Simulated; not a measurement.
SnO₂

Input file:

```
crystal:
  lattice:
    - [5.175256, 0.0, 0.0]
    - [0.0, 5.175256, 0.0]
    - [0.0, 0.0, 5.175256]
  atoms:
    - { symbol: Sn, position: [0.0, 0.0, 0.0] }
    - { symbol: Sn, position: [0.5, 0.0, 0.5] }
    - { symbol: Sn, position: [0.5, 0.5, 0.0] }
    - { symbol: Sn, position: [0.0, 0.5, 0.5] }
    - { symbol: O, position: [0.661098, 0.838902, 0.161098] }
    - { symbol: O, position: [0.838902, 0.161098, 0.661098] }
    - { symbol: O, position: [0.161098, 0.661098, 0.838902] }
    - { symbol: O, position: [0.338902, 0.338902, 0.338902] }
    - { symbol: O, position: [0.661098, 0.661098, 0.661098] }
    - { symbol: O, position: [0.838902, 0.338902, 0.161098] }
    - { symbol: O, position: [0.161098, 0.838902, 0.338902] }
    - { symbol: O, position: [0.338902, 0.161098, 0.838902] }
hamiltonian:
  xc: pbe
  pseudopotentials: { kind: paw }
kpoints:
  mp_grid: { grid: [5, 5, 5] }
scf:
  occupations: { method: gaussian, width: 0.012 }
output:
  forces: true
  stress: true
  eigenvalues: true
  write_density: true
  write_potential: true
  elf: true
  volumetric_format: npy
```

Command:

```sh
dft run input.yaml --threads 4 --pin off --max-ram 11264MiB --backend cpu --events-out ev --progress --plain --runs-dir out
```

Below, planes, directions and counts refer to the conventional cell (a = 5.18 Å, b = 5.18 Å, c = 5.18 Å, α = 90.00°, β = 90.00°, γ = 90.00°).

Space group Pa-3; a cell that goes back to a database of computed crystals (as listed there, or changed since), not necessarily the ambient phase.

Level of theory: Kohn-Sham DFT of a periodic cell, PBE, built-in PAW.

What can the converged valence pseudo-density and electron localisation function tell about the bonding?

Sn–O (2.11 Å): ρ at the midpoint is about 0.6 e/Å³; the ELF peaks at about 0.80 in the valence shell of O, 0.6 Å from its nucleus, and is about 0.25 at the midpoint; no localised pair shows between them.

Does the calculation make it a metal, or give it a gap?

It is gapped, with a Kohn–Sham gap of 0.57 eV at the computed k-points, an upper bound to the gap of this method.

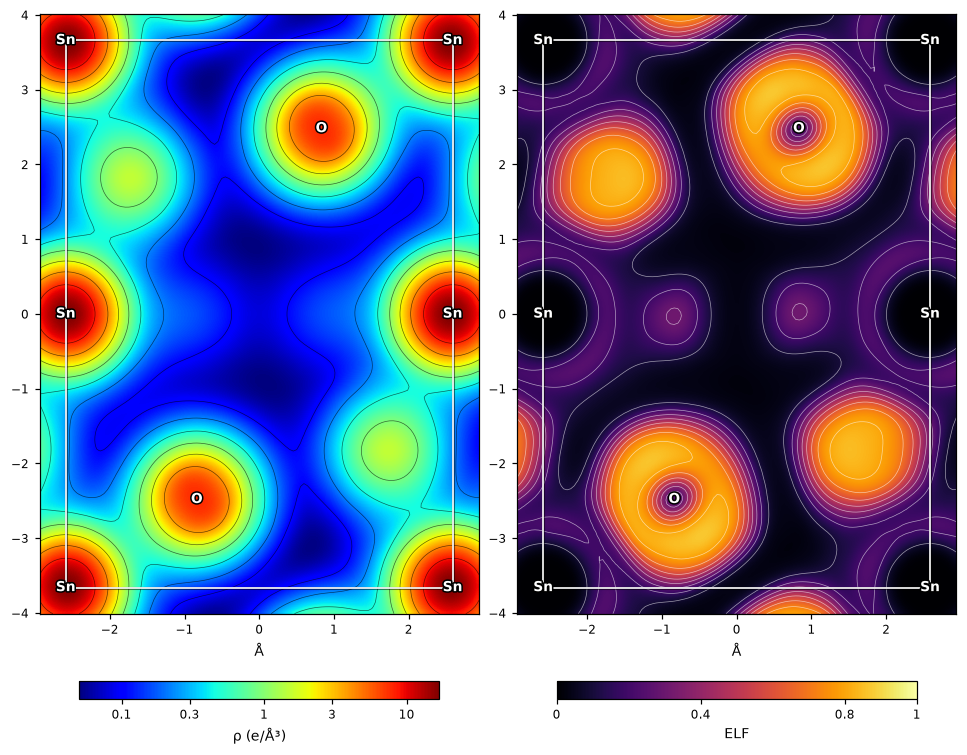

Computed valence pseudo-density and electron localisation function on the (011) plane of the conventional cell, in this order. Atoms just off the plane (O, 0.7 Å away) can leave unmarked features too.

In a PAW calculation such maps are meaningful between the atoms, not at the nuclei.

A run of the PBE single point behind this (12 atoms in its input) took 2.5 s of wall time on 4 threads of Arm Neoverse V1, with a peak memory of 0.49 GiB. The host was shared, so the time is rough. The program was a development build.
